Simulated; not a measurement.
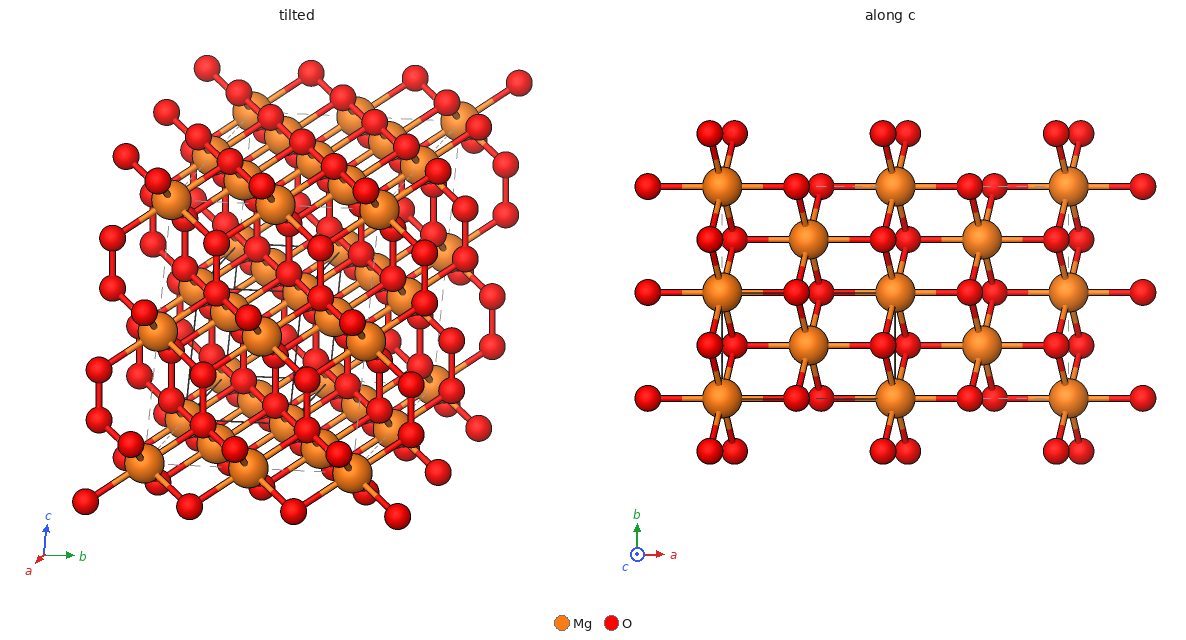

This ball-and-stick model is shown slightly off an axis and along the c axis. The structure is repeated 2×2×2 times; solid lines mark one conventional unit cell. A few atoms beyond the faces are included.

MgO2, space group C2/m (No. 12), a = 5.77 Å, b = 3.09 Å, c = 3.99 Å, α = 90.00°, β = 118.82°, γ = 90.00°.

Run with DFT r2SCAN, scalar-relativistic, plane waves, PAW and these settings: wavefunction cutoff 500 eV, k-points about 0.20 Å⁻¹ apart, Gaussian smearing of 0.05 eV, no spin polarisation.

Metal, semiconductor or insulator?

Answer. A semiconductor at this level, with a gap of 2.84 eV on the k-mesh (the true edges may lie between mesh points, so the gap can be somewhat smaller).

Which way would the volume go on relaxing?

Answer. The computed pressure is -5.0 GPa (stretched: it would shrink). The stress isn't hydrostatic: its largest component is 10.4 GPa in size.

Origin of the cell: a structure listed in the Materials Project. The cell was then strained or its atoms displaced on purpose. The program was used for an electronic-structure calculation on it.

At this level of theory the run's own cell isn't at rest (stretched, at -5 GPa), so its distances can differ from those at equilibrium, the more so the softer the solid.

The r2SCAN single point behind this (3 atoms in its input) took 50 s (wall time) on one thread of Intel Xeon at 2.5 GHz (Skylake/Cascade Lake), with a peak memory of 0.62 GiB. Launch command: `dft run input.yaml --threads 1 --pin off --max-ram 2560MiB --backend cpu --events-out ev --progress --plain --runs-dir out`. The host was shared with other jobs. The program was a development build.
